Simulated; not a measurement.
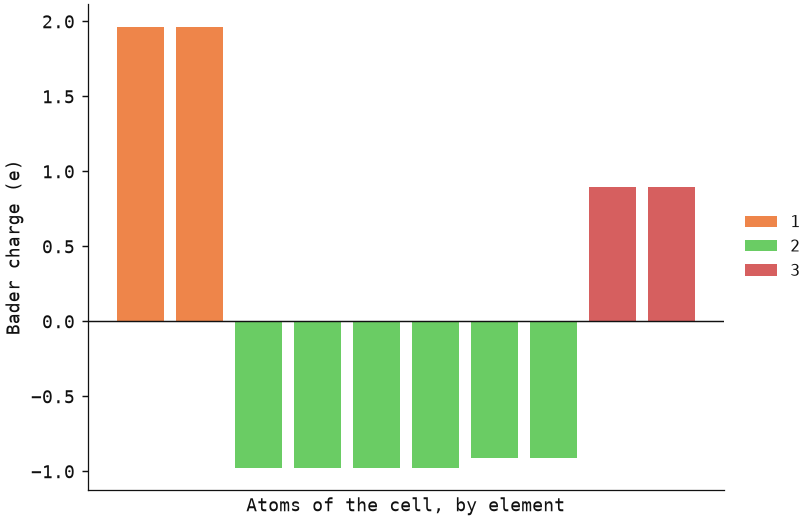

Bader charges of the atoms (positive: electrons lost).

The material is PdSeO3, space group P2_1/m, 10 atoms in the cell, a database entry, rescaled.

DFT with PBE, PAW plane waves, no spin polarisation, 7×4×4 k mesh, 420 eV cutoff, Fermi-Dirac smearing of 0.1 eV.

**Which number is which element?**

1 is Se; 2 is O; 3 is Pd. The Bader charges are Se +1.97 e, Pd +0.90 e and O from −0.98 to −0.91 e.

The atoms aren't at rest in this cell (largest force 0.6 eV/Å), so the relaxed material can differ.

Time and hardware: the run behind this (10 atoms in its input) took 2.7 min of wall time on one thread (processor not recorded). The program was a development build.
